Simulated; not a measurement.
**Single-point calculation of Al**

The run: single-point calculation of Al (slab, 3 atoms in the cell). Method and program: DFT PBE, scalar-relativistic, plane waves, PAW, no spin polarisation.

The structure derives from an entry of the Crystallography Open Database. Figures and captions count atoms from 1; the log counts them from 0 in places.

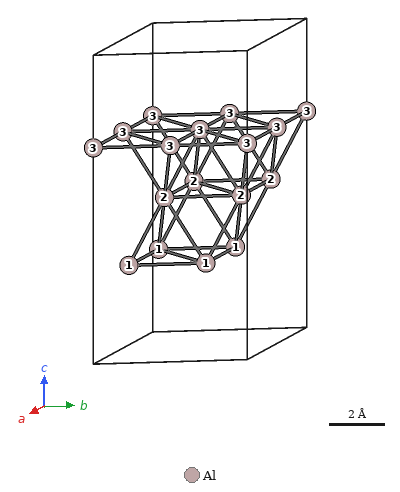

Fig. 1: The structure as given in the input (ball-and-stick view of the 2 × 2 repeat of the cell, with the vacuum cut short, seen slightly off an axis; atoms are numbered from 1 in the order of the input). Near neighbours in the crystal (not all of them lie inside the picture): Al has 9 Al at 2.86 Å; Al has 12 Al at 2.86 Å.

**Key numbers**

- outcome: converged
- electrons treated: 9
- free energy: −1611.7967 eV
- work function, top face: 3.89 eV
- work function, bottom face: 3.90 eV
- Fermi energy: 0.357 eV
- gap on the k-point mesh: none (metallic)
- work function (upper face): 3.89 eV
- largest force (length of the vector): 0.099 eV/Å
- hardware: 1 thread of Arm Neoverse V1, 24 GiB of memory available, shared host
- wall time: 4.3 s
- peak memory: 0.33 GiB

The program warns: the exchange-correlation potential is rough where the density is thin.

**The input**
```yaml
crystal:
  lattice:
    - [2.8577415166, 0.0, 0.0]
    - [-1.4288707583, 2.4748767508, 0.0]
    - [0.0, 0.0, 19.666672355]
  atoms:
    - { symbol: Al, position: [0.6666666667, 0.3333333333, 0.3813558219] }
    - { symbol: Al, position: [0.3333333333, 0.6666666667, 0.5] }
    - { symbol: Al, position: [0.0, 0.0, 0.6186441781] }
basis:
  ecutwfc: 420
kpoints:
  mp_grid: { grid: [12, 12, 1] }
hamiltonian:
  xc: pbe
scf:
  occupations: { method: gaussian, width: 0.1 }
output:
  forces: true
  stress: true
  eigenvalues: true
  write_density: true
  write_potential: true
  elf: true
  volumetric_format: npy
efield:
  axis: 3
  dipole_correction: true
```

Launched with:
```bash
dft run input.yaml --threads 1 --pin off --max-ram 2560MiB --backend cpu --events-out ev --progress --plain --runs-dir out
```

**Log**
```
Engine: dft, aarch64-unknown-linux-gnu
Pseudopotentials: kind: paw
Pseudopotential: Al, paw, valence charge 3, recommended cutoff 420 eV (normal), Al.paw
Functional definition: PBE
  parameter kappa = 0.804
  parameter beta = 0.06672455060314922
  exchange = pbe_x(kappa = kappa, mu = beta*pi^2/3)
  correlation = pbe_c(beta = beta)
Crystal: 3 atoms, lattice volume = 139.094 Å³
Basis set: ecut = 420 eV, 2729 PW (Γ), exchange–correlation on 40×40×270 points (8 copies of the dense FFT grid, shifted against one another)
Bands: 9, of which v1, the nominal top of the filled ones, is band 5 counted from 1 (4 counted from 0)
Symmetry: 6 space group operations
k-points: 19 of 144 (time reversal used)
Non-local potential: Al, projectors of the file, l = 0: 2, l = 1: 2, l = 2: 1
PAW form: soft (Blöchl's): semilocal exchange-correlation on the pseudo side does not see the compensation charge
PAW one-centre angular grid: Al, 110 points (default); XC on 64 Gauss nodes
Initial density: superposition of atomic densities (neutral atoms: chi_scale 0, normalization atom), corrected by the library's trained network
Initial wavefunctions: pseudopotential atomic-orbital guess
Functional: x = pbe(κ = 0.804, μ = 0.2195149727645171), c = pbe(β = 0.06672455060314922)
SCF iter   1: F=—  HF=-1611.802940 eV  |F-HF|=—  |Δ(HF+E_count)|=         —  Δρ=1.87e-3  dr2=5.35e-2  ethr=1.77e-3  p=0.000 e·Å  D=2.64e-14 V/Å  ΔV_dip=-0.00 eV  dr2_dipole=4.39e-7  V_vac-E_F(+/−)=4.03/4.03 eV  ⟨swp⟩=8.5  Hψ=1683  notcnv=0
efield: sawtooth ramp at fractional position 0.9500 (placed from the atoms, in the widest stretch of the axis that holds none; the zero of the levels goes with the place), width 0.1000; the density the first Hamiltonian is built on has a dipole p = 0.000 e·Å; the dipole correction subtracts the counter field D = 2.64e-14 V/Å, which shifts the + side's vacuum level by -0.00 eV against the − side's; the planar-averaged density in the ramp window peaks in size at 7.4e-5 e/Å³
preconditioner: auto → LDOS  [metal: Δε(μ)=0.059 eV  Ē_g=7.025 eV  σ=0.100 eV  W_gap=0.32  n_scr=10 (ndim 8)  ℏωp=9.4 eV  f_vac=0.506  D(μ)=1.73/eV (n_scr^D=8)  β→1.0]
SCF iter   2: F=—  HF=-1611.796872 eV  |F-HF|=—  |Δ(HF+E_count)|=   6.07e-3  Δρ=8.10e-4  dr2=1.88e-3  ethr=5.94e-4  p=-0.000 e·Å  D=-2.36e-5 V/Å  ΔV_dip=0.00 eV  dr2_dipole=1.29e-7  V_vac-E_F(+/−)=3.90/3.90 eV  ⟨swp⟩=1.4  Hψ=345  notcnv=0  defer=6
SCF iter   3: F=—  HF=-1611.796859 eV  |F-HF|=—  |Δ(HF+E_count)|=   1.34e-5  Δρ=3.07e-4  dr2=1.12e-3  ethr=2.09e-5  p=-0.000 e·Å  D=-2.87e-5 V/Å  ΔV_dip=0.00 eV  dr2_dipole=1.82e-8  V_vac-E_F(+/−)=3.92/3.92 eV  ⟨swp⟩=2.5  Hψ=281  notcnv=0  defer=6
SCF iter   4: F=—  HF=-1611.796771 eV  |F-HF|=—  |Δ(HF+E_count)|=   8.78e-5  Δρ=4.64e-5  dr2=6.26e-6  ethr=1.24e-5  p=0.000 e·Å  D=1.04e-5 V/Å  ΔV_dip=-0.00 eV  dr2_dipole=7.70e-9  V_vac-E_F(+/−)=3.89/3.89 eV  ⟨swp⟩=1.8  Hψ=192  notcnv=0  defer=6
SCF iter   5: F=—  HF=-1611.796728 eV  |F-HF|=—  |Δ(HF+E_count)|=   4.30e-5  Δρ=1.21e-5  dr2=1.15e-6  ethr=6.96e-8  p=-0.000 e·Å  D=-5.33e-6 V/Å  ΔV_dip=0.00 eV  dr2_dipole=6.17e-10  V_vac-E_F(+/−)=3.90/3.90 eV  ⟨swp⟩=2.6  Hψ=284  notcnv=0  defer=4
SCF iter   6: F=-1611.796728 eV  HF=-1611.796728 eV  |F-HF|=1.28e-8  |Δ(HF+E_count)|=   1.60e-7  Δρ=3.28e-6  dr2=5.98e-8  ethr=1.11e-9  p=0.000 e·Å  D=6.28e-6 V/Å  ΔV_dip=-0.00 eV  dr2_dipole=1.94e-9  V_vac-E_F(+/−)=3.90/3.90 eV  ⟨swp⟩=12.6  Hψ=1565  notcnv=0
SCF 1 converged in 6 iterations: F = -1611.796728 eV  dr2 = 5.98e-8
  greatest PAW one-centre occupation: 0.464 electrons in one spin orbital (limit 2), on the Al atom at site 0 (counted from 0), in its partial waves of l = 0
```

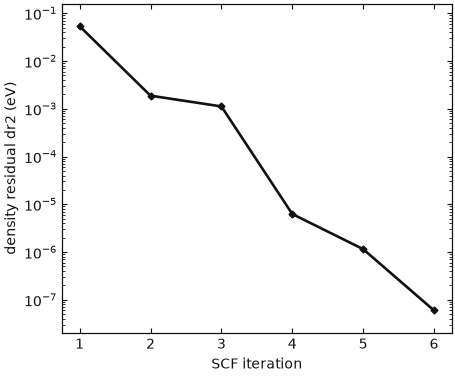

Fig. 2: Convergence of the self-consistent field: density residual dr2 against the SCF iteration. The residual falls at every step.

```
WARN: The input density's exchange-correlation potential varies sharply where the density is thin. Do not read a vacuum level from v_tot or v_xc, or from such a field of the output density. On a cell that repeats whose density bears no net charge and no dipole along the vacuum's axis use v_es (v_loc + v_h of the components); under efield.dipole_correction with no amplitude use v_es + v_field, which holds any external_charges[].barrier, or the levels of the report's work_function block, which leave it out; under a non-zero efield.amplitude the vacuum is tilted and has no level; on a cell that repeats and bears such a dipole with no correction it is tilted too, and efield.dipole_correction with no amplitude gives each side of its ramp a level where efield: is served; in a cell that repeats whose density bears a net charge (total_charge, or a fill off its count) it is curved and has none; of a slab under crystal.periodic whose density bears no net charge use v_es, which has a level on each side, short of where the two are joined; of another it falls or rises all the way out and has none; of a slab beside external_charges read slab_vacuum_level instead, which it has where they leave it neutral. The grid or the basis barely resolves most such structure, and the values can differ between equally converged runs; as a rule a tighter scf.convergence.dr2_threshold does not remove it. Where the density itself ripples (under the LDA too) a higher basis.ecutwfc lessens it. The files hold the spikes' plane waves up to the density's cutoff. Files: v_tot and the like, and their columns of v_z.tsv (output.write_potential); v_xc and the like, and their columns of v_comp_z.tsv (output.write_potential_components); where files of the output density stand in their place, no point of their own thin density is over the threshold below, and this is of outcome.potential() and, of a run that writes arrays (npy), the arrays of these names. Measured: with its Gaussian average of σ = 0.25 Å subtracted twice, the exchange-correlation potential is over 0.1 eV at 107 of the grid points where the equally averaged density (valence and model cores) is under 1e-3 e/Å³, and 0.149 eV at the most among them, at an averaged density of 2.7e-7 e/Å³. See output.write_potential in the manual, Limitations
SCF converged after 6 iterations
Free energy (F): -1611.796728 eV
Harris-Foulkes:  -1611.796728 eV  (|F-HF|=1.28e-8)
Internal energy: -1611.787150 eV  (E = F + TS)
E sigma→0 (E₀):  -1611.791939 eV
Entropy (-TS):   -0.009578 eV (-3.193 meV/atom)
Fermi energy:    0.357217 eV
Dipole field:    D = 0.000077 V/Å  (p = 0.000059 e·Å, saw-weighted, corrected)
Work function:   Φ+ = 3.8944 eV   Φ− = 3.8959 eV
Levels:          The Fermi level and band energies are counted from a zero that moves with the ramp; work functions are not
--- Per-component energies (eV) ---
  E_band       = -33.248235
  E_kinetic    = 64.760532
  E_local      = -1398.520689  (includes V_loc(G=0)·N_el)
  E_nonlocal   = 31.436104
  E_hartree    = 682.013766
  E_xc         = -117.113789
  E_vxc        = -84.045511  (∫ρ·V_xc dr)
  E_paw        = -1401.900574  (= ΣΔE_a)
  E_vpaw       = -10.906047  (= ΣTr[D̂ρ^β])
  E_aug_tail   = -0.000006  (compensation charges beyond the density's cutoff)
  E_efield     = 0.000000  (sawtooth field / dipole correction)
  E_vefield    = 0.000000  (∫n·V_field dr)
  E_ewald      = 527.537506
  E_smearing   = -0.009578  (= −TS)
  E_closure    = 0.000000  (closes the sum)
  Σ components = -1611.796728   (vs F -1611.796728, Δ=0.00e0)
--- Forces (eV/Å), atoms counted from 1 ---
  atom   1  Al     0.00000000     0.00000000     0.09865569
  atom   2  Al     0.00000000     0.00000000    -0.00018515
  atom   3  Al     0.00000000     0.00000000    -0.09846138
  max |Σ_I F_I| component: 9.16e-6 eV/Å
--- Stress (GPa, compression-positive) ---
       -0.910906       0.000000       0.000000
        0.000000      -0.910906       0.000000
        0.000000       0.000000      -0.529387
  P = ⅓ Tr σ = -0.7837 GPa (-7.837 kbar)
--- Band table (eV; the first three rows and the last of 19) ---
  k-point 0: bands = ["-10.1172", "-8.4557", "-5.8428", "-2.7186", "0.7719", "3.2746", "4.0311", "5.4406", "5.4531"]
  k-point 1: bands = ["-9.9500", "-8.2897", "-5.6772", "-2.5610", "0.9291", "3.4361", "4.1990", "5.5969", "5.6174"]
  k-point 2: bands = ["-9.4497", "-7.7930", "-5.1824", "-2.0888", "1.3927", "3.9014", "4.6961", "5.7424", "6.1005"]
  k-point 18: bands = ["-2.3521", "-2.3521", "-2.2844", "-1.2374", "-0.4722", "-0.4722", "1.9567", "1.9568", "2.3284"]
```

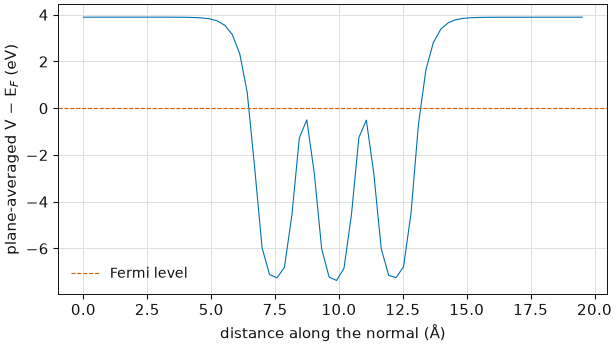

Fig. 3: Plane average of the electrostatic potential energy of an electron across the cell, from the Fermi level. The vacuum level lies 3.89 eV above the Fermi level.

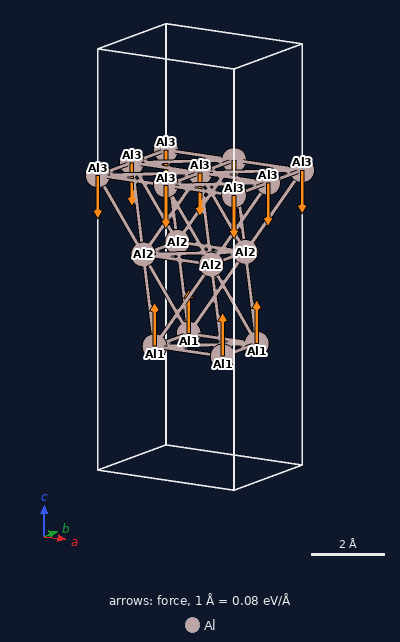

Fig. 4: Forces on the atoms as orange arrows (ball-and-stick view of the 2 × 2 repeat of the cell, with the vacuum cut short, seen slightly off an axis; atoms are numbered from 1 in the order of the input). The largest act on Al1, Al3 (0.10 eV/Å). The geometry is not a stationary point of this energy.

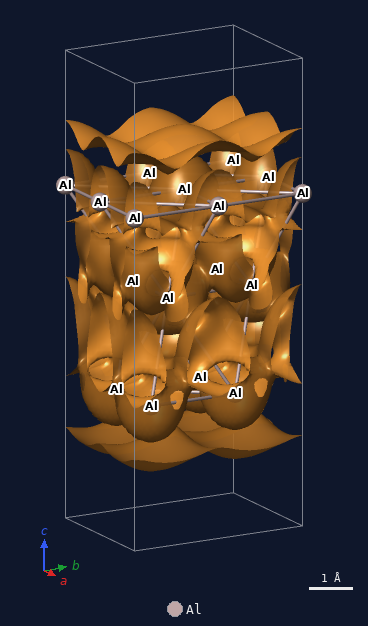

Fig. 5: Isosurface of the electron localisation function at 0.55 (orange), seen slightly off an axis. Only the valence region is drawn (cores and ρ < 0.01 e/Å³ removed). Sticks mark near contacts. Counts are for one cell; the picture repeats the cell along the surface. Profiles from the grid: Al–Al (2.86 Å): the ELF peaks at about 0.65 between the atoms. In a PAW calculation such maps are meaningful between the atoms, not at the nuclei.

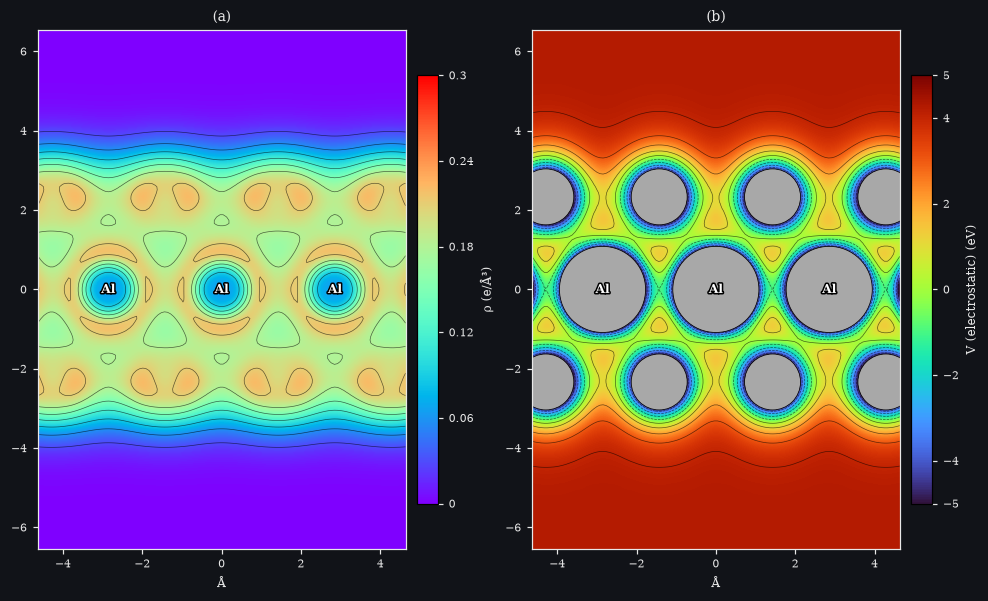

Fig. 6: (a) valence electron density; (b) electrostatic potential (local pseudopotential plus Hartree) felt by an electron on the (010) plane of the calculation cell, a cut from vacuum to vacuum. Grey discs, where drawn, cover atomic cores. Atoms in the plane: Al. Al–Al (2.86 Å): the density is about 0.2 e/Å³ at the midpoint. The density dies away to nearly zero in the vacuum.
